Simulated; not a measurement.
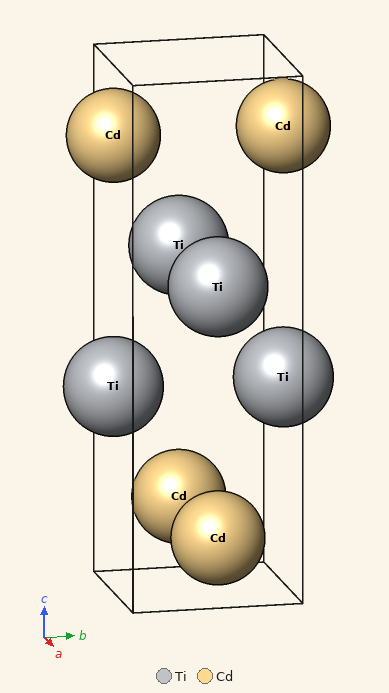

The crystal in a spheres-only representation, seen slightly off an axis. Thin lines show the conventional unit cell, with boundary atoms drawn in all their periodic places. Cell: a = 2.86 Å, b = 2.86 Å, c = 8.91 Å, α = 90.00°, β = 90.00°, γ = 90.00°.

The structure comes from a structure as deposited in the Crystallography Open Database. Earlier steps of the study, as a rule a relaxation of our own, may have changed the cell and positions, so they can lie some per cent off the listed ones. A calculation with the program used it as input.

Question: Describe the arrangement of the atoms.

Answer: Its composition is TiCd. Space group: P4/nmm (No. 129). Lattice: primitive tetragonal. The cell has 4 atoms, namely 2 Ti, 2 Cd. The coordination shell of Ti holds eight Ti and four Cd in a distorted cuboctahedral arrangement (about 2.8 Å to Ti, 3.1 Å to Cd). Cd is linked to eight Cd and four Ti in a distorted cuboctahedral arrangement (about 2.9 to 3.1 Å to Cd, 3.1 Å to Ti).

The calculation used DFT PBEsol, scalar-relativistic, plane waves, PAW, with a cutoff energy of 420 eV, k-points on a 14×14×6 grid, Gaussian smearing of 0.1 eV, no spin polarisation.

Question: What is the electronic character?

Answer: A metal: bands cross the Fermi level.

Question: What charge does Bader's analysis assign to each element?

Answer: Ti +0.39 e; Cd -0.35 e.

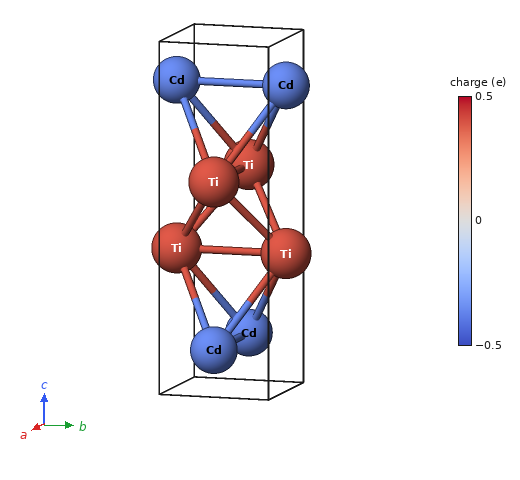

The atoms coloured by those charges. The run's cell of 4 atoms is drawn.

Question: Are forces and stress small enough to call this relaxed?

Answer: Yes. All forces vanish to within 0.01 eV/Å. The pressure is 0.0 GPa, close to zero.

A run of the PBEsol single point behind this (4 atoms in its input) needed 88 s of wall time on one thread of Arm Neoverse V1, with a peak memory of 0.79 GiB. Launch command: `dft run input.yaml --threads 1 --pin off --max-ram 2560MiB --backend cpu --events-out ev --progress --plain --runs-dir out`. The host was shared with other jobs. The program was a development build.
